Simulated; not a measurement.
A series of calculations on K$_{8}$BCl$_{8}$

**1. Relaxation**

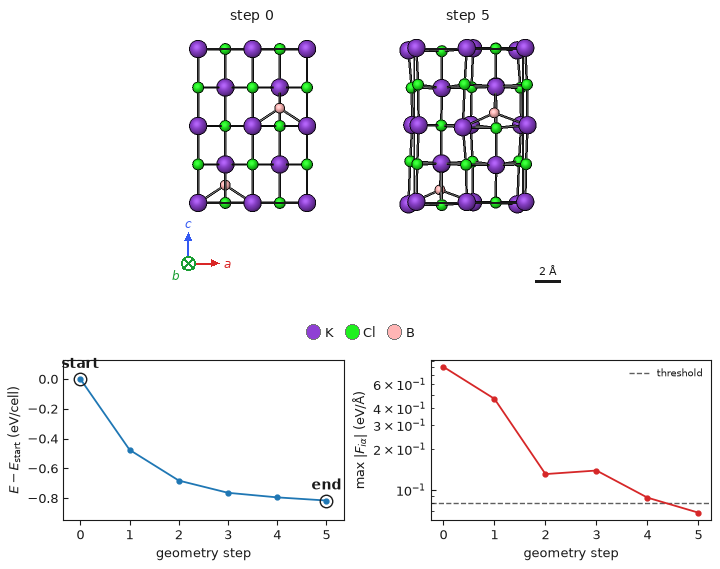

First and last geometry of a relaxation of a defect cell of composition K$_{8}$BCl$_{8}$, with the history of the run. Style: ball-and-stick. Shown: the conventional cell (2 times the calculation's cell), along the b axis. Lengths and directions refer to the drawn axes.

It is an interstitial B in Fm-3m KCl. The run prepares the start of a later molecular dynamics calculation, from a guessed geometry.

The calculation used DFT PBE, scalar-relativistic, plane waves, PAW. Settings: plane-wave cutoff 420 eV; k-point mesh 1 × 1 × 1; occupations fermi dirac; smearing width 0.05 eV; collinear spin; atoms relaxed in a fixed cell; force threshold 0.08 eV/Å; at most 25 steps.

### What do the curves and the structures tell?

It converged. The atom that moves furthest is a K atom (0.48 Å roughly along −a). Largest moves by element: K 0.48 Å, Cl 0.47 Å, B 0.40 Å. The cell stays as it was. Some distances before and after: B–Cl 2.633 → 2.147 Å, B–Cl 2.678 → 2.224 Å, Cl–K 3.143 → 3.519 Å, Cl–K 3.143 → 3.407 Å. Among the angles between lasting bonds that change: K–Cl–K 90.0° → 111.7°, K–B–K 113.6° → 135.0°, K–Cl–K 90.0° → 111.3°. After 5 geometry steps the energy has fallen by 0.815 eV per cell of the calculation. Largest force component: 0.81 eV/Å at the start, 0.068 eV/Å at the end.

**2. Dynamics**

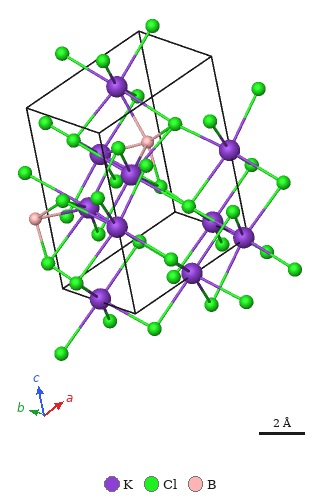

Starting frame of a dynamics run of KCl with an interstitial B (17 atoms in the cell). A ball-and-stick model of the reduced simulation cell, seen slightly off an axis. Bonds to atoms that aren't drawn are left out. Lengths and directions refer to the drawn axes.

Theory: DFT PBE, scalar-relativistic, plane waves, PAW.

Input
```yaml
crystal:
  lattice:
    - [0.0, 6.286, 6.286]
    - [6.286, 0.0, 6.286]
    - [6.286, 6.286, 0.0]
  atoms:
    - { symbol: K, position: [-0.02763286, 0.00741041, 0.00717445] }
    - { symbol: Cl, position: [0.27566018, 0.24754364, 0.24754195] }
    - { symbol: K, position: [0.00111621, 0.01495649, 0.47705486] }
    - { symbol: Cl, position: [0.24638174, 0.22662483, 0.78050991] }
    - { symbol: K, position: [0.00099444, 0.47620858, 0.01583789] }
    - { symbol: Cl, position: [0.24773286, 0.7784587, 0.22641488] }
    - { symbol: K, position: [0.06097675, 0.49064661, 0.49218869] }
    - { symbol: Cl, position: [0.19527234, 0.76802488, 0.76928931] }
    - { symbol: K, position: [0.51036905, 0.00685688, 0.00589861] }
    - { symbol: Cl, position: [0.71971901, 0.25216965, 0.25229395] }
    - { symbol: K, position: [0.49210477, -0.02343225, 0.53718653] }
    - { symbol: Cl, position: [0.76019845, 0.28465811, 0.68754888] }
    - { symbol: K, position: [0.49555995, 0.53575806, -0.02820224] }
    - { symbol: Cl, position: [0.7596637, 0.68758827, 0.28475078] }
    - { symbol: K, position: [0.45350444, 0.50419903, 0.50587969] }
    - { symbol: Cl, position: [0.76556965, 0.77067249, 0.77156038] }
    - { symbol: B, position: [0.67840901, 0.59034382, 0.57970429], spin: 0.39 }
magnetization:
  spin_polarized: true
basis:
  ecutwfc: 420.0
kpoints:
  mp_grid: { grid: [1, 1, 1] }
hamiltonian:
  xc: pbe
scf:
  occupations: { method: fermi_dirac, width: 0.002 }
  lower_state_search: "off"
  max_iter: 71
md:
  timestep: 1
  n_steps: 170
  ensemble: nvt_langevin
  temperature: 900.0
  initial_velocities: maxwell_boltzmann
  seed: 111370
  friction: 0.05
```

Command:
```bash
dft run input.yaml --threads 1 --pin off --max-ram 3072MiB --backend cpu --events-out ev --progress --plain --runs-dir out
```

### What does the trajectory do?

Over the second half the temperature averages 1005 K (spread ±171 K). The potential energy still changes at the end, so equilibrium isn't shown. The potential energy in the second half lies on average 99.3 meV per atom above the first frame. Root-mean-square distances from the starting positions over the second half, with the common drift of all atoms taken out: B 0.50 Å, K 0.32 Å, Cl 0.32 Å. That is small against the typical shortest distance between atoms in the first frame, about 3.0 Å: the atoms vibrate about their sites and the arrangement holds.

Along the run (each row but the first and the last is the mean over the interval that it begins):

```tsv
time (fs)	potential energy (meV/atom)	T (K)
0.0	0.0	847
17.0	20.1	587
34.0	38.1	640
51.0	68.3	729
68.0	101.9	875
85.0	115.1	964
102.0	111.0	878
119.0	87.3	1158
136.0	90.8	959
153.0	93.0	1066
170.0	92.0	962
```

The paths of the atoms:

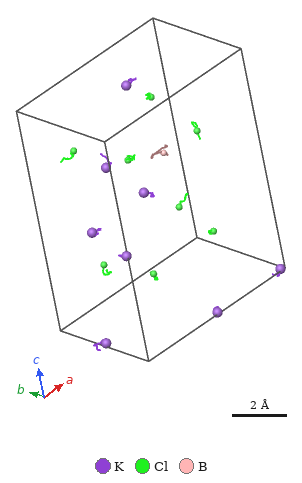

Cost: 22 min on 1 thread of Arm Neoverse V1, with other jobs on the host, peak memory 0.7 GiB.

**3. Dynamics**

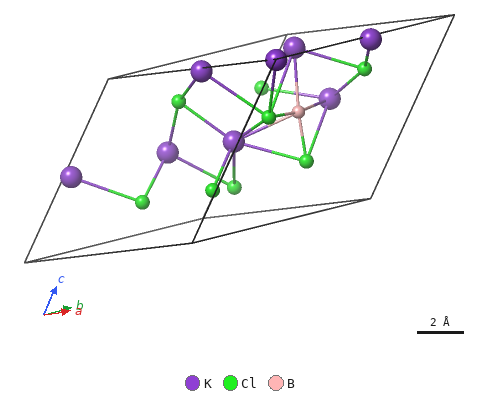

Starting frame of a dynamics run of KCl with an interstitial B (17 atoms in the cell). It starts from the last geometry of an earlier run, with fresh velocities. A ball-and-stick model of the reduced simulation cell, seen from a free direction. Bonds to atoms that aren't drawn are left out. Lengths and directions refer to the drawn axes.

The calculation used DFT PBE, scalar-relativistic, plane waves, PAW.

The input:
```yaml
crystal:
  lattice:
    - [0.0, 6.286, 6.286]
    - [6.286, 0.0, 6.286]
    - [6.286, 6.286, 0.0]
  atoms:
    - { symbol: K, position: [-0.05912522, 0.05456052, -0.01601362] }
    - { symbol: Cl, position: [0.30284831, 0.2589875, 0.22922228] }
    - { symbol: K, position: [0.01619208, 0.02359636, 0.45375253] }
    - { symbol: Cl, position: [0.2559588, 0.24539109, 0.7849256] }
    - { symbol: K, position: [-0.01030091, 0.5439006, -0.02722754] }
    - { symbol: Cl, position: [0.28250019, 0.81762621, 0.17692305] }
    - { symbol: K, position: [0.0992198, 0.47990043, 0.46776267] }
    - { symbol: Cl, position: [0.14297473, 0.84360685, 0.7263111] }
    - { symbol: K, position: [0.51446934, 0.04228404, -0.02863187] }
    - { symbol: Cl, position: [0.71186408, 0.25803695, 0.25023519] }
    - { symbol: K, position: [0.47574388, -0.02887635, 0.60114187] }
    - { symbol: Cl, position: [0.79184101, 0.32238624, 0.62324867] }
    - { symbol: K, position: [0.54201787, 0.53359503, -0.02245564] }
    - { symbol: Cl, position: [0.80191245, 0.67714368, 0.29703638] }
    - { symbol: K, position: [0.49083134, 0.47305471, 0.48740066] }
    - { symbol: Cl, position: [0.77898056, 0.80136429, 0.77220362] }
    - { symbol: B, position: [0.69766241, 0.58869832, 0.59818527], spin: 1.0 }
magnetization:
  spin_polarized: true
basis:
  ecutwfc: 420.0
kpoints:
  mp_grid: { grid: [1, 1, 1] }
hamiltonian:
  xc: pbe
scf:
  occupations: { method: fermi_dirac, width: 0.05 }
  lower_state_search: "off"
md:
  timestep: 1
  n_steps: 220
  ensemble: nvt_langevin
  temperature: 1260.0
  initial_velocities: maxwell_boltzmann
  seed: 559497
  friction: 0.01
```

Command:
```bash
dft run input.yaml --threads 1 --pin off --max-ram 3072MiB --backend cpu --events-out ev --progress --plain --runs-dir out
```

**What does the trajectory do?**

Over the second half the temperature averages 1431 K (spread ±194 K). The potential energy in the second half lies on average 45.0 meV per atom above the first frame. In the second half of the run the atoms are, in the root-mean-square, this far from where they began (common drift taken out): B 1.03 Å, Cl 0.72 Å, K 0.56 Å. Against the typical shortest distance between atoms in the first frame, about 2.8 Å these are large excursions, but over 220 fs one can't yet tell strong vibration from the start of diffusion. Bond changes: one B–Cl bond breaks at about 128 fs.

Along the run (each row but the first and the last is the mean over the interval that it begins):

```tsv
time (fs)	potential energy (meV/atom)	T (K)
0.0	0.0	1186
27.0	45.6	891
54.0	26.1	1168
81.0	10.2	1361
108.0	22.0	1499
135.0	64.8	1249
162.0	43.2	1447
189.0	42.0	1559
216.0	70.3	1248
```

The paths of the atoms:

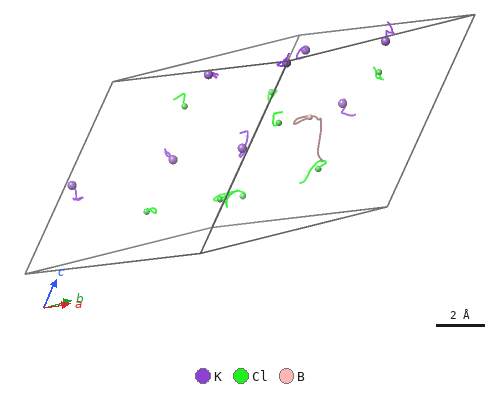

The run took 26 min on 1 thread of Arm Neoverse V1, with other jobs on the host, peak memory 0.65 GiB.
